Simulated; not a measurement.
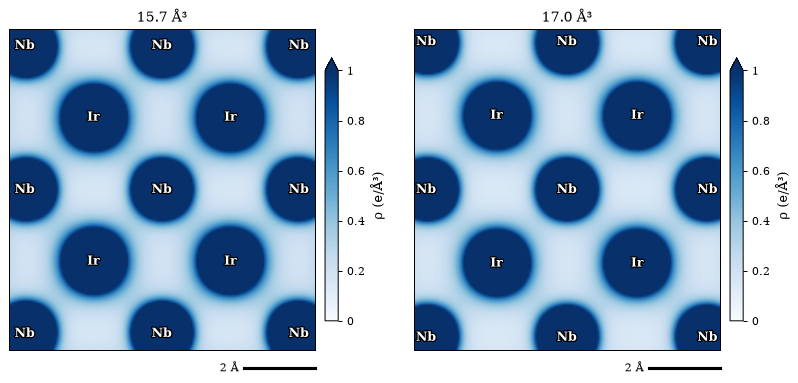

NbIr. The valence charge density (pseudo) of cells scaled evenly to different volumes (given per atom above each panel), on the (11̄0) plane of each (indices in the axes of the cell below), at one length scale and on one colour scale.

A structure from a database of computed crystals, not necessarily the ambient phase; computed without spin polarisation.

Method: DFT, PBEsol, PAW with the program's default frozen-core files, scalar-relativistic.

The density is the valence pseudo-density of a PAW calculation; it isn't the true density close to the nuclei.

The largest cell:

```
Nb Ir
1.0
     2.93468    0.00000    0.00000
     0.00000    2.93468    0.00000
     0.00000    0.00000    3.95013
Nb Ir
1 1
Direct
  0.50000 0.50000 0.50000
  0.00000 0.00000 0.00000
```

| volume (Å³/atom) | Nb–Ir contact in the plane (Å) | ρ at its midpoint (e/Å³) | pressure (GPa) | 
| --- | --- | --- | --- |
| 15.73 | 2.791 | 0.365 | −2.8 | 
| 16.05 | 2.810 | ? | ? | 
| 17.01 | 2.865 | 0.325 | −20.5 | 

Q: Estimate the missing row, and compare with the calculation.

A: Over the known rows ln ρ falls by 1.57 per Å of Nb–Ir distance (the line through the two), which gives 0.354 e/Å³ at 2.810 Å; the calculation gives 0.354 e/Å³. For the pressure, a straight line in volume between the neighbouring rows gives −7.2 GPa; the calculation gives −8.0, lower because pressure rises ever faster on compression.

Cost: 3 timed runs behind this (inputs of 2 atoms) took 10 to 21 s of wall time each, on one thread of Arm Neoverse V1. Launch command: `dft run input.yaml --threads 1 --pin off --max-ram 2048MiB --backend cpu --events-out ev --progress --plain --runs-dir out`. The hosts were shared, and the program was a development build.
